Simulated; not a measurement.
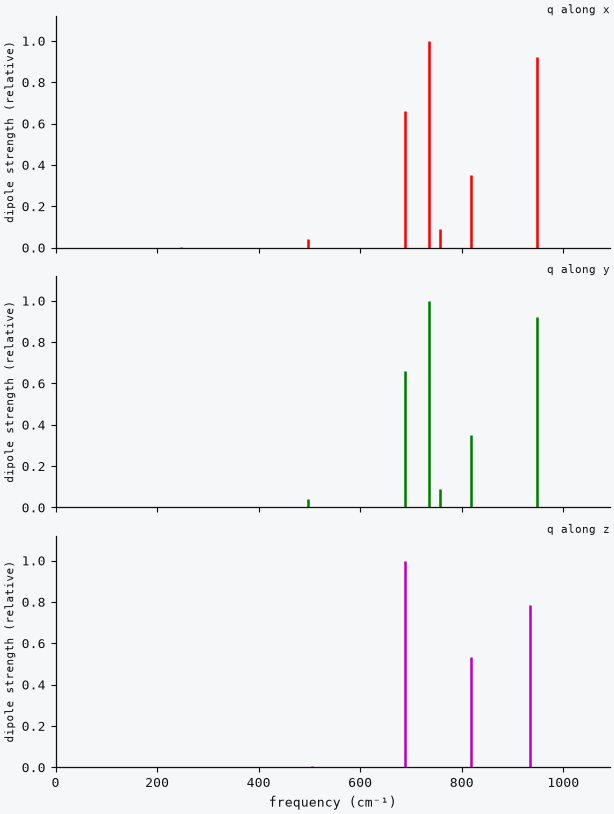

Caption: Polar optical modes, transverse and longitudinal, for each direction of approach to the zone centre for AlGaN₂, space group P-4m2 (No. 115). Each panel is scaled to its strongest line.

Along x the polar lines lie at 498.1, 688.0, 734.9, 756.2, 818.2, 948.1 cm⁻¹; along y the polar lines lie at 498.1, 688.0, 734.9, 756.2, 818.2, 948.1 cm⁻¹; along z the polar lines lie at 688.0, 818.2, 933.8 cm⁻¹ (lines above 2 % of the strongest).

Computed with an electronic-structure code: optical phonons of an insulator on the approach to the zone centre along x, y and z with the field of polar modes, imaginary frequencies are negative; plane waves with PAW datasets. Level: PBEsol, no spin polarisation.

```tsv
setting	value
wave cutoff	420 eV
k mesh	8×8×6
occupations	fixed
pressure	35 GPa
```

Starting cell:
```
Al Ga N
1.0
     3.00791    0.00000    0.00000
     0.00000    3.00791    0.00000
     0.00000    0.00000    4.21306
Al Ga N
1 1 2
Direct
  0.50000 0.50000 0.50000
  0.00000 0.00000 0.00000
  0.50000 0.00000 0.73905
  0.00000 0.50000 0.26095
```

Keep in mind: response not fully shown to be converged on the k mesh.

Timing: the PBEsol phonon run behind this took 80 s (wall time) on one thread of Intel Xeon Platinum 8488C (Sapphire Rapids), with a peak memory of 0.88 GiB. The command was `dft run input.yaml --threads 1 --pin off --max-ram 3072MiB --backend cpu --events-out ev --progress --plain --runs-dir out`. The host was shared, and the program was a development build.
